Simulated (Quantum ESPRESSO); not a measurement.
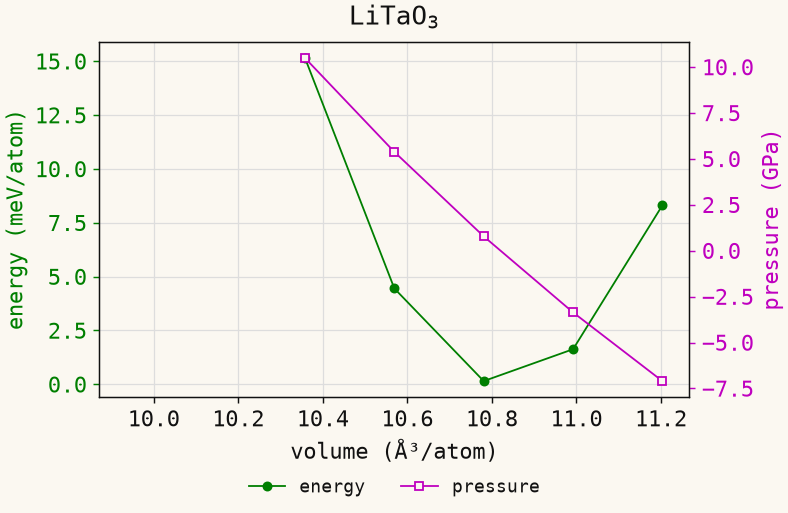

Plotted: energy and pressure against volume for LiTaO₃, space group R3c (No. 161).

Cell as given: a = 5.474 Å, b = 5.474 Å, c = 5.474 Å, α = 56.17°, β = 56.17°, γ = 56.17°; 10 atoms.

Computed with Quantum ESPRESSO 7.5: plane-wave DFT, no spin polarisation; energies at scaled volumes of the given cell, shape and fractions fixed, counted from the fit's minimum, third-order Birch-Murnaghan fit. Level: PBE.

k mesh 6×6×6; occupations Fermi–Dirac; smearing width 0.05 eV; potentials SSSP 1.3 efficiency PBE; wave cutoff 748.3 eV; density cutoff 5987 eV.

The points at volume 9.94 Å³/atom and 10.15 Å³/atom are left out of the plot. What values does the calculation give there?

```csv
volume (Å³/atom),energy (meV/atom),pressure (GPa)
9.94,58.69,22.47
10.15,32.97,16.17
```

Caveats: the atomic fractions, and in a volume scan the shape, are frozen while scaling, which makes layered, chain and framework solids too stiff.

Timing: the PBE equation of state behind this (10 atoms in its input) took 7.7 min of wall time on 2 MPI ranks of Intel Xeon 6975P-C (Granite Rapids). Launch command: `OMP_NUM_THREADS=1 mpirun -n 2 pw.x -nk 2 -in pw.in > pw.out`. The host was shared, so the time is rough.
